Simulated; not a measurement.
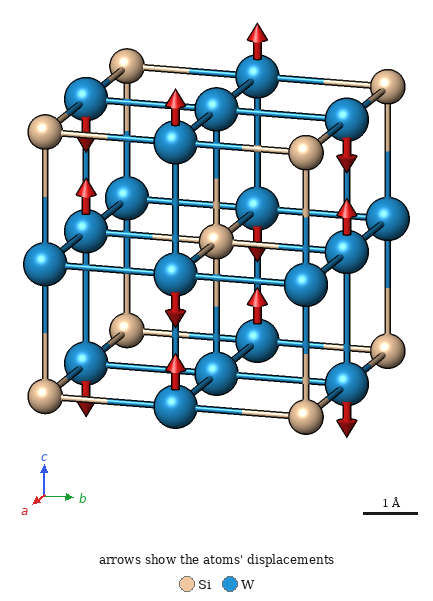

One vibrational mode of a crystal of SiW3 at the zone centre of a doubled cell. The red arrows give the relative displacements of the atoms. A ball-and-stick model of the conventional cell, seen slightly off an axis. Lengths and directions refer to the drawn axes.

The calculation used DFT PBEsol, scalar-relativistic, plane waves, PAW. Set-up: plane-wave cutoff 420 eV; k-point mesh 10 × 10 × 10; occupations gaussian; smearing width 0.15 eV; no spin polarisation.

> What mode is this, and where does it lie in the spectrum?

This is a triply degenerate mode (one member of the set is drawn) at 109 cm⁻¹, level 4 of 7, counted from below (3 lower levels are imaginary, so the structure is unstable) (the three translations aside). The Si atoms stay at rest; atoms of one kind move against one another, with no net shift of their sublattice; it stretches short W–W bonds (2.58 Å). It repeats in both halves of the doubled cell: it is a zone-centre mode of the crystal.

The PBEsol phonon run behind this took 3.7 min on 2 threads of Intel Xeon at 2.5 GHz (Skylake/Cascade Lake), with a peak memory of 1.7 GiB. The host was shared, so the time is rough. The program was a development build.
